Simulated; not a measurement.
# CoSi₂: band-structure calculation

The run: band-structure calculation of CoSi₂ (Fm-3m, 3 atoms in the cell). Method and program: DFT, PBEsol, PAW with the program's default frozen-core files, scalar-relativistic, spin-polarised.

The structure derives from an entry of the Crystallography Open Database. It belongs to a series of runs on one base structure; here: PAW files in place of LAPW.

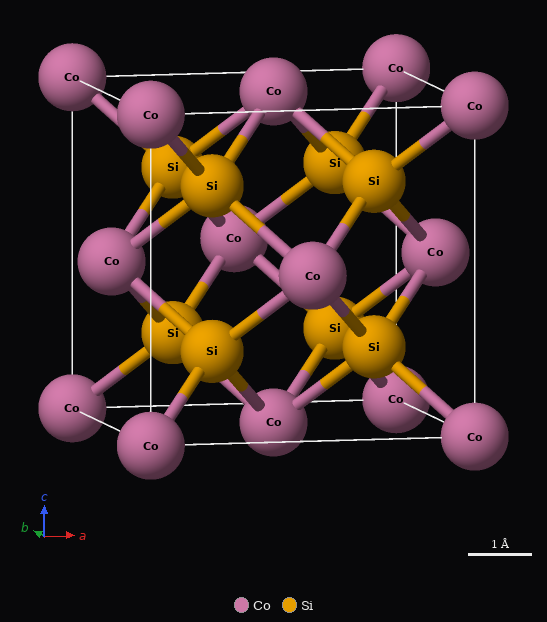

Figure 1. The structure (ball-and-stick view of the cell 4 times as large as that of the calculation, set on its symmetry axes, seen slightly off an axis). Near neighbours in the crystal (not all of them lie inside the picture): Co has 8 Si at 2.32 Å; Si has 4 Co at 2.32 Å.

Summary

- outcome: converged
- space group (tolerance 0.01 Å): Fm-3m (225)
- electrons treated: 25
- free energy: −6337.7065 eV
- Fermi energy: 12.696 eV
- net moment of the cell: 0.00 μB
- integrated absolute moment: 0.00 μB
- pressure: −5.43 GPa
- field gradient V_zz (10²¹ V/m²): zero at all sites
- electronic character: metal
- largest force (length of the vector): under 0.001 eV/Å
- hardware: 1 thread of Arm Neoverse V1, 24 GiB of memory available, shared host
- wall time: 47 s
- peak memory: 0.43 GiB

Remarks

The program warns: starting moments were lost or changed. The cell is under a tension of 5.4 GPa at this level, so it is not at its volume of zero pressure.

The input
```yaml
crystal:
  lattice:
    - [0.0, 2.6825, 2.6825]
    - [2.6825, 0.0, 2.6825]
    - [2.6825, 2.6825, 0.0]
  atoms:
    - { symbol: Co, position: [0.0, 0.0, 0.0], spin: 2.0 }
    - { symbol: Si, position: [0.25, 0.25, 0.25] }
    - { symbol: Si, position: [0.75, 0.75, 0.75] }
magnetization:
  spin_polarized: true
kpoints:
  mp_grid: { grid: [11, 11, 11] }
  band_path:
    path:
      - [0.0, 0.0, 0.0]
      - [0.5, 0.0, 0.5]
      - [0.625, 0.25, 0.625]
      - [0.375, 0.375, 0.75]
      - [0.0, 0.0, 0.0]
      - [0.5, 0.5, 0.5]
      - [0.5, 0.25, 0.75]
      - [0.5, 0.0, 0.5]
    npoints: 14
scf:
  occupations: { method: fermi_dirac, width: 0.05 }
hamiltonian:
  xc: pbesol
  pseudopotentials: { kind: paw }
output:
  forces: true
  stress: true
  eigenvalues: true
  efg: { contact_densities: true }
  populations: true
  bader: true
  dos: { projected: true, de: 0.2, e_range: [-14, 8] }
  write_density: true
  write_potential: true
  elf: true
  volumetric_format: npy
```

Command:
```bash
dft run input.yaml --threads 1 --pin off --max-ram 6144MiB --backend cpu --events-out ev --progress --plain --runs-dir out
```

Output
```
Engine: dft, aarch64-unknown-linux-gnu
Pseudopotentials: kind: paw
Pseudopotential: Co, paw, valence charge 17, recommended cutoff 420 eV (normal), Co.paw
Pseudopotential: Si, paw, valence charge 4, recommended cutoff 420 eV (normal), Si.paw
Functional definition: PBEsol
  exchange = pbesol_x
  correlation = pbesol_c
Crystal: 3 atoms, lattice volume = 38.606 Å³
Basis set: ecut = 420 eV, 749 PW (Γ), exchange–correlation on 54×54×54 points (8 copies of the dense FFT grid, shifted against one another)
Bands: 18, of which v1, the nominal top of the filled ones, is band 13 counted from 1 (12 counted from 0)
Symmetry: 48 space group operations
Space group: Fm-3m (ITA 225), of the structure as read, at distance tolerance 3.4e-5 Å
Magnetic group: BNS 225.116 (UNI 1618), of the structure as read, at distance tolerance 3.4e-5 Å
k-points: 56 of 1331
Non-local potential: Co, projectors of the file, l = 0: 3, l = 1: 2, l = 2: 3, l = 3: 1
Non-local potential: Si, projectors of the file, l = 0: 2, l = 1: 2, l = 2: 2
PAW form: soft (Blöchl's): semilocal exchange-correlation on the pseudo side does not see the compensation charge
PAW frozen core: Co, regenerated for the run's functional, and the local potential with it (the file was generated under x = pbe(κ = 0.804, μ = 0.2195149727645171), c = pbe(β = 0.06672455060314922))
PAW frozen core: Si, regenerated for the run's functional, and the local potential with it (the file was generated under x = pbe(κ = 0.804, μ = 0.2195149727645171), c = pbe(β = 0.06672455060314922))
PAW one-centre angular grid: Co, 590 points (default); XC on 64 Gauss nodes
PAW one-centre angular grid: Si, 110 points (default); XC on 64 Gauss nodes
Initial density: superposition of atomic densities (chi_scale 0.1, normalization cell)
Starting moments: Σ|m| = 2 μB on 1 of 3 sites
Initial wavefunctions: pseudopotential atomic-orbital guess
Functional: x = pbesol(κ = 0.804, μ = 0.12345679012345678), c = pbesol(β = 0.046)
SCF iter   1: F=—  HF=-6336.940952 eV  |F-HF|=—  |Δ(HF+E_count)|=         —  Δρ=1.61e-1 (↑1.61e-1 ↓9.36e-2)  dr2=1.72e0  dr2_m=5.44e0  M=0.231 μB ∫|m|=0.356 μB  β_m=0.30  ethr=3.10e-3  ⟨swp⟩=5.7  Hψ=10030  notcnv=0
Mixer restart at iter 1: flushing history
preconditioner: auto → Kerker (q_TF=auto, 2.538 Å⁻¹)  [metal: Δε(μ)=0.071 eV  Ē_g=8.746 eV  σ=0.050 eV  W_gap=0.31  n_scr=14 (ndim 8)  ℏωp=24.6 eV  f_vac=0.000  D(μ)=1.41/eV (n_scr^D=14)]
spin=Collinear: Kerker preconditioning applied to the charge; magnetization (m = ρ↑ − ρ↓) channel mixes plain (no charge-response kernel on spin).
SCF iter   2: F=—  HF=-6336.143822 eV  |F-HF|=—  |Δ(HF+E_count)|=   7.97e-1  Δρ=1.06e-1 (↑8.38e-2 ↓1.06e-1)  dr2=1.05e0  dr2_m=3.06e0  M=0.173 μB ∫|m|=0.263 μB  β_m=0.59  ethr=3.10e-3  ⟨swp⟩=2.5  Hψ=4384  notcnv=0  defer=118
SCF iter   3: F=—  HF=-6337.791462 eV  |F-HF|=—  |Δ(HF+E_count)|=    1.65e0  Δρ=5.45e-2 (↑5.45e-2 ↓3.46e-2)  dr2=4.07e-1  dr2_m=6.15e-1  M=0.054 μB ∫|m|=0.116 μB  β_m=0.76  ethr=3.10e-3  ⟨swp⟩=3.2  Hψ=4040  notcnv=0  defer=120
SCF iter   4: F=—  HF=-6337.760342 eV  |F-HF|=—  |Δ(HF+E_count)|=   3.11e-2  Δρ=1.58e-2 (↑1.58e-2 ↓1.44e-2)  dr2=3.78e-1  dr2_m=3.49e-4  M=-0.004 μB ∫|m|=0.009 μB  β_m=0.75  ethr=1.63e-3  ⟨swp⟩=2.7  Hψ=4594  notcnv=0  defer=124
SCF iter   5: F=—  HF=-6337.690939 eV  |F-HF|=—  |Δ(HF+E_count)|=   6.94e-2  Δρ=1.06e-2 (↑1.04e-2 ↓1.06e-2)  dr2=9.43e-2  dr2_m=1.62e-5  M=-0.001 μB ∫|m|=0.003 μB  β_m=0.88  ethr=1.51e-3  ⟨swp⟩=2.1  Hψ=3051  notcnv=0  defer=124
SCF iter   6: F=—  HF=-6337.704429 eV  |F-HF|=—  |Δ(HF+E_count)|=   1.35e-2  Δρ=1.88e-3 (↑1.88e-3 ↓1.86e-3)  dr2=3.10e-3  dr2_m=2.21e-5  M=-0.001 μB ∫|m|=0.002 μB  β_m=0.94  ethr=3.77e-4  ⟨swp⟩=2.4  Hψ=3641  notcnv=0  defer=120
SCF iter   7: F=—  HF=-6337.706344 eV  |F-HF|=—  |Δ(HF+E_count)|=   1.92e-3  Δρ=7.91e-4 (↑6.97e-4 ↓7.91e-4)  dr2=6.46e-4  dr2_m=1.41e-6  M=-0.000 μB ∫|m|=0.001 μB  β_m=0.97  ethr=1.24e-5  ⟨swp⟩=2.0  Hψ=3768  notcnv=0  defer=120
SCF iter   8: F=—  HF=-6337.706496 eV  |F-HF|=—  |Δ(HF+E_count)|=   1.52e-4  Δρ=1.04e-4 (↑9.44e-5 ↓1.04e-4)  dr2=2.72e-5  dr2_m=3.09e-8  M=-0.000 μB ∫|m|=0.000 μB  β_m=0.98  ethr=2.58e-6  ⟨swp⟩=2.2  Hψ=2690  notcnv=0  defer=120
SCF iter   9: F=—  HF=-6337.706502 eV  |F-HF|=—  |Δ(HF+E_count)|=   6.37e-6  Δρ=1.33e-4 (↑1.32e-4 ↓1.33e-4)  dr2=2.25e-5  dr2_m=4.33e-10  M=0.000 μB ∫|m|=0.000 μB  β_m=0.99  ethr=1.09e-7  ⟨swp⟩=1.9  Hψ=2984  notcnv=0  defer=120
SCF iter  10: F=—  HF=-6337.706501 eV  |F-HF|=—  |Δ(HF+E_count)|=   1.48e-6  Δρ=1.01e-5 (↑9.22e-6 ↓1.01e-5)  dr2=1.11e-7  dr2_m=1.51e-10  M=0.000 μB ∫|m|=0.000 μB  β_m=1.00  ethr=9.00e-8  ⟨swp⟩=2.1  Hψ=2348  notcnv=0  defer=120
SCF iter  11: F=—  HF=-6337.706501 eV  |F-HF|=—  |Δ(HF+E_count)|=   1.40e-8  Δρ=3.19e-6 (↑2.96e-6 ↓3.19e-6)  dr2=1.02e-8  dr2_m=7.55e-12  M=0.000 μB ∫|m|=0.000 μB  β_m=1.00  ethr=4.46e-10  ⟨swp⟩=2.0  Hψ=3085  notcnv=0  defer=120
SCF iter  12: F=-6337.706501 eV  HF=-6337.706501 eV  |F-HF|=1.53e-9  |Δ(HF+E_count)|=  4.35e-10  Δρ=1.21e-6 (↑1.21e-6 ↓1.21e-6)  dr2=1.74e-9  dr2_m=1.52e-13  M=0.000 μB ∫|m|=0.000 μB  ethr=4.10e-11  ⟨swp⟩=10.4  Hψ=12232  notcnv=0
SCF 1 converged in 12 iterations: F = -6337.706501 eV  dr2 = 1.74e-9
  greatest PAW one-centre occupation: 1.000 electrons in one spin orbital (limit 2), on the Co atom at site 0 (counted from 0), in its partial waves of l = 1
```

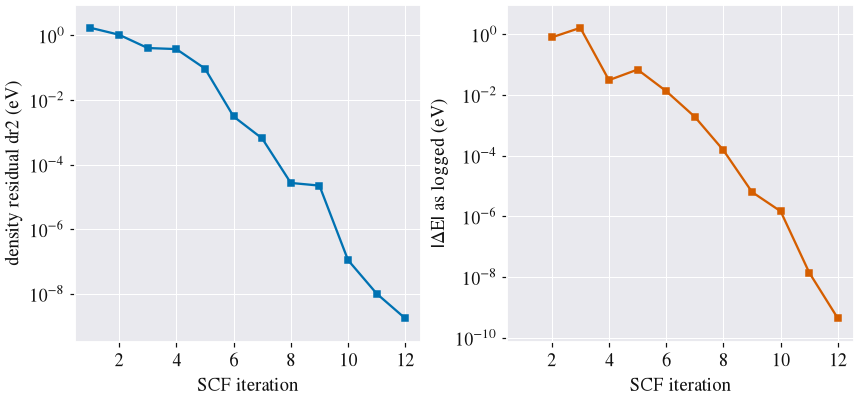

Figure 2. Convergence of the self-consistent field: density residual dr2 and size of the energy change against the SCF iteration. The residual falls at every step.

```
WARN: the starting moments were not kept: the SCF closed with an absolute magnetisation of 3.5e-7 μB, where they sum to 2 μB in size (1 site). That is at most 0.1 of that sum. Measured as dr2_m measures the in/out step, that magnetisation stands 1.3e-14 eV from none, at or under the dr2_threshold of 1.0e-7 eV: it is no larger than a step whose dr2_m would equal this threshold. The system may hold no moment; this SCF shows only that its start led to no more than that. To try another start: raise the starting moments (crystal.atoms[].spin, magnetization.per_species, magnetization.initial_magnetization, or on a non-collinear deck that types none of these the spinor_matrix: blocks that start its atoms; where the total moment is fixed, keep their sum and leave initial_magnetization as it is; typed ones take the place of any that the run laid by itself, positive ones on a crystal's lanthanoids without a Hubbard term where scf.initial_density.shell_occupations: [] is typed) or, if the notice of its spin-set hold's release reads "site moments contracting" or "site moments show no strong build", lengthen the hold (scf.mixing.spin_hold: { on: { confirm: 4 } }). Each may lead to a state that holds a moment. A second SCF, from the converged charge density, with the starting moments and any scf.initial_density.shell_occupations laid on it anew, would have followed, and was not run: the deck does not ask for one (magnetization.retry_lost_moments is false, the default). To let it run, set magnetization.retry_lost_moments: true and run the deck again, where that key's refused combinations let it; where memory then withholds it, that run's warning says so.
NSCF: frozen V_eff on 99 k-points
SCF converged after 12 iterations
Magnetization: 0.0000 μB (12.5000 up, 12.5000 down)
Absolute magnetization: 0.0000 μB (∫|ρ↑−ρ↓|, with the PAW one-centre terms)
Spin contamination: 0.0000 ħ² per cell (⟨S²⟩ above its minimum at these occupations)
Per-site moments (μB) at R_I (Å): [(5.265225790622051e-8, 0.9582841725813496), (1.1892687530103838e-8, 0.9582841725813496), (1.1892687468781169e-8, 0.9582841725813496)]
Free energy (F): -6337.706501 eV
Harris-Foulkes:  -6337.706501 eV  (|F-HF|=1.53e-9)
Internal energy: -6337.698332 eV  (E = F + TS)
E sigma→0 (E₀):  -6337.702416 eV
Entropy (-TS):   -0.008169 eV (-2.723 meV/atom)
Fermi energy:    12.696291 eV
--- Per-component energies (eV) ---
  E_band       = -286.976584
  E_kinetic    = 547.201921
  E_local      = -4103.144999  (includes V_loc(G=0)·N_el)
  E_nonlocal   = 503.326605
  E_hartree    = 1782.604209
  E_xc         = -271.888795
  E_vxc        = -304.659862  (∫ρ·V_xc dr)
  E_paw        = -2481.451870  (= ΣΔE_a)
  E_vpaw       = -494.912281  (= ΣTr[D̂ρ^β])
  E_aug_tail   = 0.000141  (compensation charges beyond the density's cutoff)
  E_ewald      = -2314.597084
  E_core_change = 0.251541  (= ΣΔE_core)
  E_smearing   = -0.008169  (= −TS)
  E_closure    = -0.000000  (closes the sum)
  Σ components = -6337.706501   (vs F -6337.706501, Δ=0.00e0)
--- Forces (eV/Å), atoms counted from 1 ---
  atom   1  Co    -0.00000000     0.00000000    -0.00000000
  atom   2  Si    -0.00000000     0.00000000    -0.00000000
  atom   3  Si     0.00000000     0.00000000    -0.00000000
  max |Σ_I F_I| component: 2.78e-17 eV/Å
--- Stress (GPa, compression-positive) ---
       -5.426079      -0.000000      -0.000000
       -0.000000      -5.426079       0.000000
       -0.000000      -0.000000      -5.426079
  P = ⅓ Tr σ = -5.4261 GPa (-54.261 kbar)
--- PAW observables at the nuclei: V_zz in 10²¹ V/m², potentials from the cell's mean, atoms counted from 1 ---
  atom   1  Co V_zz =    +0.000000   η = 0.0000   by run symmetry: forbidden
            electrostatic potential = -3387.996518 V   contact ρ = 114448.070036 e/Å³   contact ρ_s (e/Å³): all electrons +0.000001, valence +0.000001
  atom   2  Si V_zz =    +0.000000   η = 0.0000   by run symmetry: forbidden
            electrostatic potential = -1364.189346 V   contact ρ = 12759.709249 e/Å³   contact ρ_s (e/Å³): all electrons -0.000001, valence -0.000000
  atom   3  Si V_zz =    -0.000000   η = 0.0000   by run symmetry: forbidden
            electrostatic potential = -1364.189346 V   contact ρ = 12759.709249 e/Å³   contact ρ_s (e/Å³): all electrons -0.000001, valence -0.000000
--- Band table (eV; the first three rows and the last of 112) ---
  k-point 0 ↑: bands = ["-81.7505", "-45.2052", "-45.2052", "-45.2052", "-0.3948", "8.6306", "8.6306", "8.6306", "10.8095", "10.8095", "13.4241", "16.1020", "16.1020", "16.1020", "16.1253", "16.1253", "16.1253", "18.3228"]
  k-point 1 ↑: bands = ["-81.7504", "-45.2054", "-45.2053", "-45.2053", "-0.2695", "8.3206", "8.6750", "8.6750", "10.7718", "10.7718", "13.5093", "14.5958", "15.2994", "15.2994", "16.9446", "16.9446", "17.7574", "17.9736"]
  k-point 2 ↑: bands = ["-81.7505", "-45.2060", "-45.2054", "-45.2054", "0.1035", "7.5111", "8.7949", "8.7949", "10.6944", "10.6944", "12.6595", "14.5005", "14.5005", "14.5320", "16.9484", "16.9484", "17.5917", "18.4097"]
  k-point 55 ↓: bands = ["-81.7504", "-45.2070", "-45.2068", "-45.2061", "4.4896", "4.5425", "6.5239", "7.1694", "10.2646", "10.4146", "10.8180", "11.2978", "12.0243", "15.8081", "16.7533", "18.4337", "19.6012", "21.7493"]
--- Löwdin populations: 3 sites ---
  site symbol       q [e]    m [muB]
     0     Co     16.7250     0.0000
     1     Si      3.9659     0.0000
     2     Si      3.9659     0.0000
  spilling = 0.013728 (of n_electrons = 25.000000)
--- Bader charges: 3 sites ---
  site symbol  charge [e]  shift [e]    m [muB]
     0     Co     -1.0397     0.0010     0.0000
     1     Si      0.5199     0.0005     0.0000
     2     Si      0.5199     0.0005     0.0000
  estimated error of the sums over rays = 5.8e-4 e
```

File bader_charges.tsv
```
# site	symbol	x_ang	y_ang	z_ang	partial_charge_e	electrons	volume_ang3	relative_density_drop	shared_charge_e	partial_wave_shift_e	spin_moment_mub
# quadrature_error_electrons = 5.8e-4
0	Co	0.0000	0.0000	0.0000	-1.03971	28.03971	13.50	-	-1.03971	0.00098	0.00000
1	Si	1.3413	1.3413	1.3413	0.51986	13.48014	12.55	-	0.51986	0.00049	0.00000
2	Si	4.0238	4.0238	4.0238	0.51985	13.48015	12.55	-	0.51985	0.00049	0.00000
```

File populations.tsv
```
# site	symbol	l	j	q_up	q_dn
# orbitals = lowdin
# n_electrons = 25.000000
# spilling = 0.013728
0	Co	0_3S	-	0.981421	0.981421
0	Co	0_4S	-	0.294239	0.294239
0	Co	1_3P	-	2.996312	2.996312
0	Co	2_3D	-	4.090505	4.090505
1	Si	0_3S	-	0.612373	0.612374
1	Si	1_3P	-	1.370589	1.370589
2	Si	0_3S	-	0.612373	0.612374
2	Si	1_3P	-	1.370589	1.370589
```

File rho_z.tsv
```
# z_ang	rho[e/angstrom^3]	rho_spin[e/angstrom^3]
# format = dft-planar-average/11
# lattice	0.000000000	2.682500000	2.682500000
# lattice	2.682500000	0.000000000	2.682500000
# lattice	2.682500000	2.682500000	0.000000000
# sites	3
# site	27	0.000000000	0.000000000	0.000000000
# site	14	1.341250000	1.341250000	1.341250000
# site	14	4.023750000	4.023750000	4.023750000
0.000000	2.042144e0	4.038953e-8
0.140505	1.865889e0	4.069835e-8
0.281009	1.451905e0	4.236703e-8
0.421514	1.017868e0	4.527906e-8
0.562019	6.940286e-1	4.700973e-8
0.702524	4.918644e-1	4.550160e-8
0.843028	3.746187e-1	4.061177e-8
0.983533	3.084890e-1	3.340009e-8
1.124038	2.729198e-1	2.531659e-8
1.264543	2.551194e-1	1.768740e-8
1.405047	2.475569e-1	1.151774e-8
1.545552	2.459935e-1	7.274666e-9
1.686057	2.469471e-1	4.814227e-9
1.826562	2.480071e-1	3.738142e-9
1.967066	2.480071e-1	3.738142e-9
2.107571	2.469471e-1	4.814227e-9
2.248076	2.459935e-1	7.274666e-9
2.388581	2.475569e-1	1.151774e-8
2.529085	2.551194e-1	1.768740e-8
2.669590	2.729198e-1	2.531659e-8
2.810095	3.084890e-1	3.340009e-8
2.950599	3.746187e-1	4.061177e-8
3.091104	4.918644e-1	4.550160e-8
3.231609	6.940286e-1	4.700973e-8
3.372114	1.017868e0	4.527906e-8
3.512618	1.451905e0	4.236703e-8
3.653123	1.865889e0	4.069835e-8
```

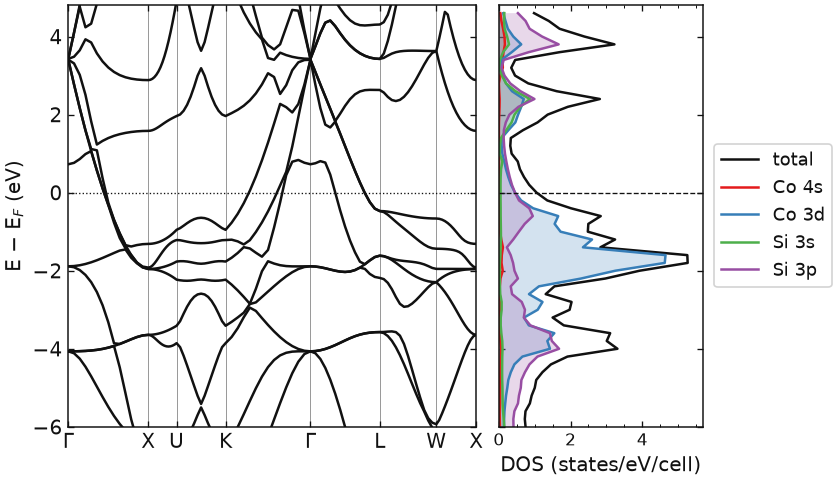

Figure 3. Band structure along Γ–X–U–K–Γ–L–W–X and density of states (projected on Löwdin-orthogonalised atomic shells), with energies from the Fermi level. Bands cross the Fermi level: a metal at this level of theory.

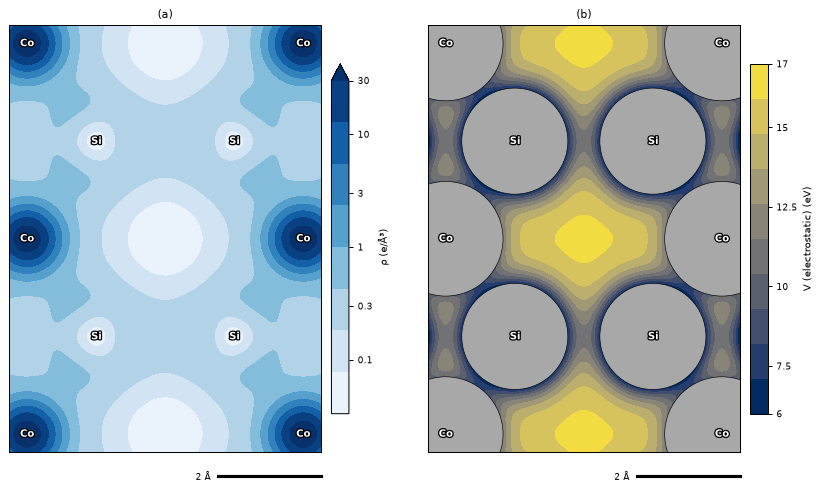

Figure 4. (a) valence charge density (pseudo); (b) electrostatic potential energy of an electron on the (110) plane of the conventional cell. Grey discs, where drawn, cover atomic cores. Atoms in the plane: Co and Si. Co–Si (2.32 Å): the density is about 0.49 e/Å³ at the midpoint. Away from the nuclei the density in this plane falls to 0.03 e/Å³ at its lowest. Outside the cores the potential energy rises away from the atoms and is highest about 2.3 Å from the nearest atoms; outside the discs it spans about 10 eV, and its zero is arbitrary. In a PAW calculation such maps are meaningful between the atoms, not at the nuclei.

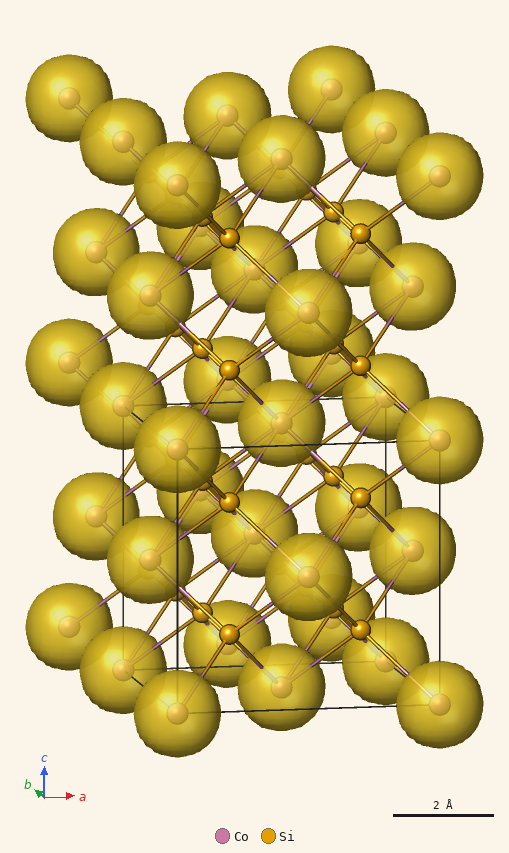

Figure 5. Isosurface of the valence electron density at 0.8 e/Å³ (yellow), seen slightly off an axis. Sticks mark near contacts. The outline is the cell set on symmetry axes. At this value the density breaks into separate islands; it holds about 55 % of the electrons treated as valence (semicore included). It is pinched off along the Co–Si (2.32 Å) contacts. On the grid the lowest density along these lines, outside the cores, is 0.47 e/Å³ (Co–Si, 2.32 Å).
